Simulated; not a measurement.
A series of calculations on TaRu

### Relaxation

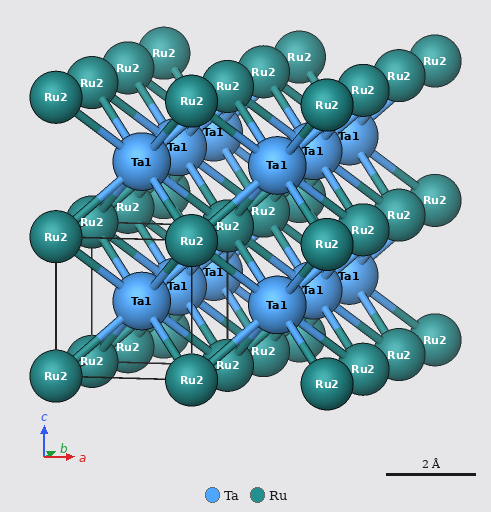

This is the input geometry for a relaxation of a crystal of TaRu (set up in Pm-3m). The picture is a ball-and-stick view of the cell of the calculation, repeated 2 × 3 × 2 with one cell outlined, seen slightly off an axis.

Case: relaxed at -3 GPa.

These are results of an electronic-structure code, DFT PBEsol, scalar-relativistic, plane waves, PAW, not measurements.

Input
```yaml
crystal:
  lattice:
    - [3.169568558, 0.0, 0.0]
    - [0.0, 3.169568558, 0.0]
    - [0.0, 0.0, 3.169568558]
  atoms:
    - { symbol: Ta, position: [0.5, 0.5, 0.5] }
    - { symbol: Ru, position: [0.0, 0.0, 0.0] }
basis:
  ecutwfc: 420
kpoints:
  mp_grid: { grid: [14, 14, 14] }
hamiltonian:
  xc: pbesol
scf:
  occupations: { method: gaussian, width: 0.1 }
output:
  forces: true
  stress: true
  eigenvalues: true
relax:
  adjacent_minimum: "off"
  f_tol: 0.008
  max_steps: 50
  cell: { stress_tol: 0.08, p_target: -3.0 }
```

**Predict the outcome.**

The energy falls by 8.6 meV per atom in 2 accepted moves (4 points after the start). With the target pressure of -3 GPa, the enthalpy E + pV changes by −3.6 meV per atom. All forces vanish by symmetry, so only the cell relaxes. The pressure goes from −7.23 to −3.00 GPa. The line search rejected the trial step at point 1 of the run, counted from 0. The SCF was repeated once at an unchanged geometry on a basis and grid sized afresh for the cell, which shifted the energy by 0.1 meV per atom at most. The atoms keep their places relative to the cell (all moves are under 0.005 Å). Cell: a = b = c 3.170 → 3.152 Å (−0.6 %). Volume −1.7 %. Some distances before and after: Ta1–Ta1 3.170 → 3.152 Å, Ta1–Ru2 2.745 → 2.729 Å. The space group stays Pm-3m (No. 221). The run took of the order of 14 core-seconds on a shared host.

### Relaxation

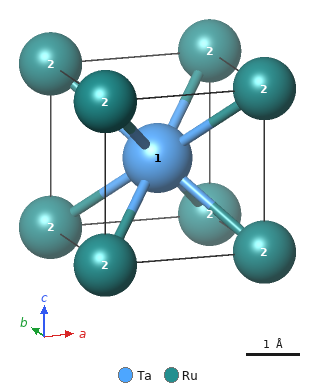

This is the input geometry for a relaxation of crystalline TaRu (set up in Pm-3m) (coarse preliminary run). The picture is a ball-and-stick view of the cell of the calculation, seen slightly off an axis.

The calculation used an electronic-structure code, DFT PBEsol, scalar-relativistic, plane waves, PAW.

Input
```yaml
crystal:
  lattice:
    - [3.187, 0.0, 0.0]
    - [0.0, 3.187, 0.0]
    - [0.0, 0.0, 3.187]
  atoms:
    - { symbol: Ta, position: [0.5, 0.5, 0.5] }
    - { symbol: Ru, position: [0.0, 0.0, 0.0] }
basis:
  ecutwfc: 420
kpoints:
  mp_grid: { grid: [6, 6, 6] }
hamiltonian:
  xc: pbesol
scf:
  occupations: { method: gaussian, width: 0.1 }
output:
  forces: true
  stress: true
  eigenvalues: true
relax:
  adjacent_minimum: "off"
  f_tol: 0.05
  max_steps: 80
  cell: { stress_tol: 0.5 }
```

What does the optimiser find from here?

Answer. The atoms keep their places relative to the cell (all moves are under 0.005 Å). The volume changes by −4.4 %, with a = b = c 3.187 → 3.140 Å (−1.5 %). Among the contacts that change: Ta1–Ta1 3.187 → 3.140 Å, Ta1–Ru2 2.760 → 2.719 Å. The space group stays Pm-3m (No. 221). The energy falls by 50.6 meV per cell of the calculation in 2 accepted moves (4 points after the start). All forces vanish by symmetry, so only the cell relaxes. The pressure goes from −11.06 to 0.16 GPa. The line search rejected the trial step at point 1 of the run, counted from 0. The SCF was repeated once at an unchanged geometry on a basis and grid sized afresh for the cell, which shifted the energy by 0.4 meV per cell of the calculation at most. The run took about 3 core-seconds on a shared host.

After the run, drawn alike:

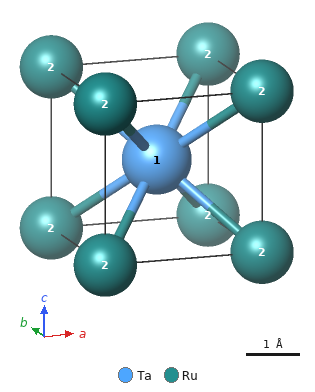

### A change

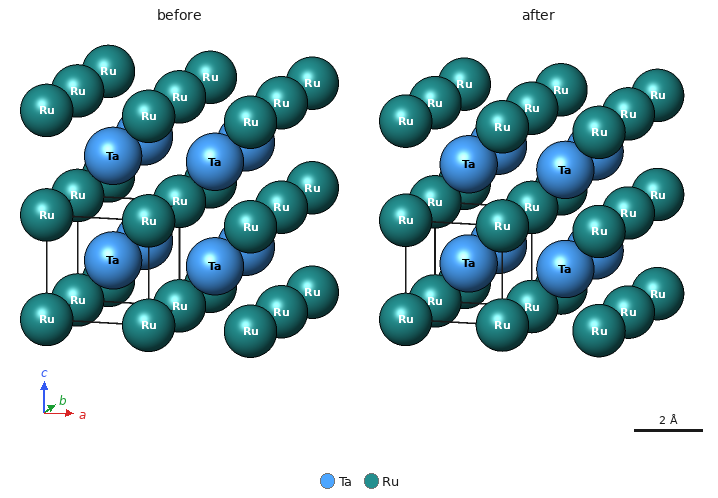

Left: a crystal of TaRu (set up in Pm-3m). Right: the same structure after one change, at the same scale. The picture is a spheres-only view of the cell of the calculation, repeated 2 × 2 × 2 with one cell outlined, seen slightly off an axis.

Computed with DFT PBEsol, scalar-relativistic, plane waves, PAW. (plane-wave cutoff 420 eV; k-point mesh 14 × 14 × 14; occupations gaussian; smearing width 0.1 eV; no spin polarisation)

The crystal is put under a hydrostatic pressure of 60 GPa. Cell and atoms are relaxed at that pressure.

> How do the computed properties respond?

Cell: a = b = c 3.140 → 2.978 Å (−5.1 %). Volume −14.7 %. No atom moves by more than 0.005 Å relative to the cell. Near-neighbour distances before and after: Ru–Ta 2.719 → 2.579 Å. The space group stays Pm-3m (No. 221). Energy change: +368 meV per atom. The pressure goes from 0.0 to 60.0 GPa.

### Series

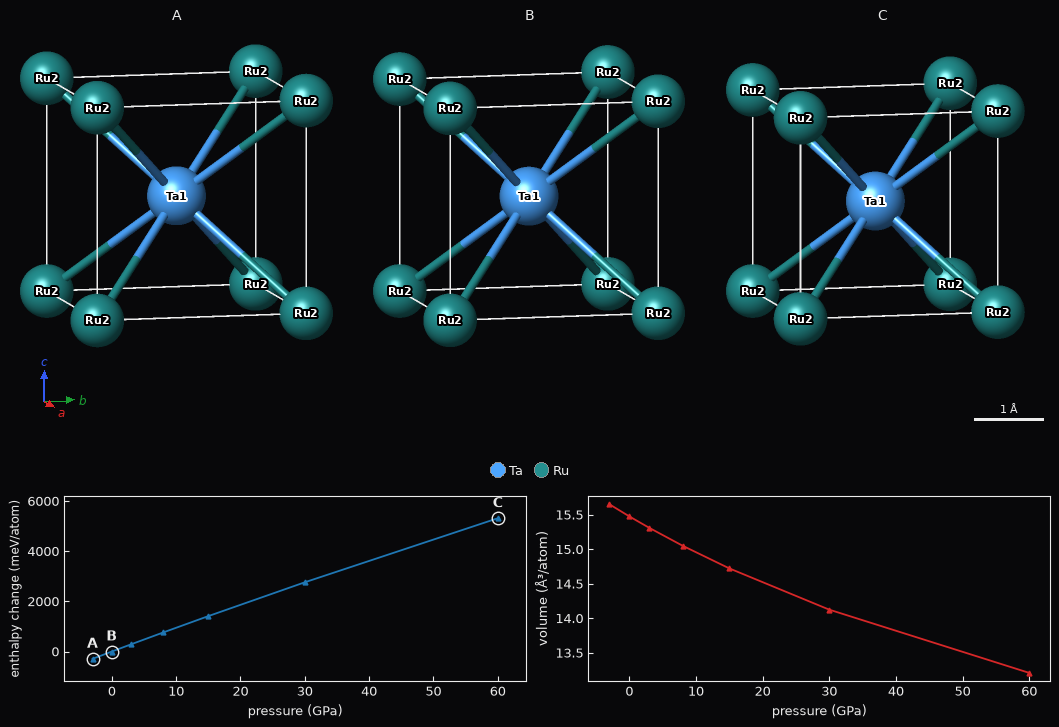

Members of a series of calculations on solid TaRu (set up in Pm-3m), marked on the first curve. The picture is a ball-and-stick view of the cell of the calculation, seen slightly off an axis.

Method: DFT PBEsol, scalar-relativistic, plane waves, PAW. Set-up: plane-wave cutoff 420 eV; k-point mesh 14 × 14 × 14; occupations gaussian; smearing width 0.1 eV; no spin polarisation.

Q: How does the crystal respond to pressure?

A: The structure is relaxed at several pressures. A (pressure −3.0 GPa): enthalpy change −291 meV/atom, volume 15.65 Å³ per atom. B (pressure 0.0 GPa): enthalpy change 0.0 meV/atom, volume 15.48 Å³ per atom. C (pressure 60.0 GPa): enthalpy change 5315 meV/atom, volume 13.21 Å³ per atom. The rest compares A with C. The volume changes by −15.6 %, with a = b = c 3.152 → 2.978 Å (−5.5 %). Among the bonded contacts that change: Ru–Ta 2.729 → 2.579 Å.

Hardware for the timed runs behind this: one thread of Intel Xeon 6975P-C (Granite Rapids), where recorded. Some machines were shared with other jobs. The program was a development build.
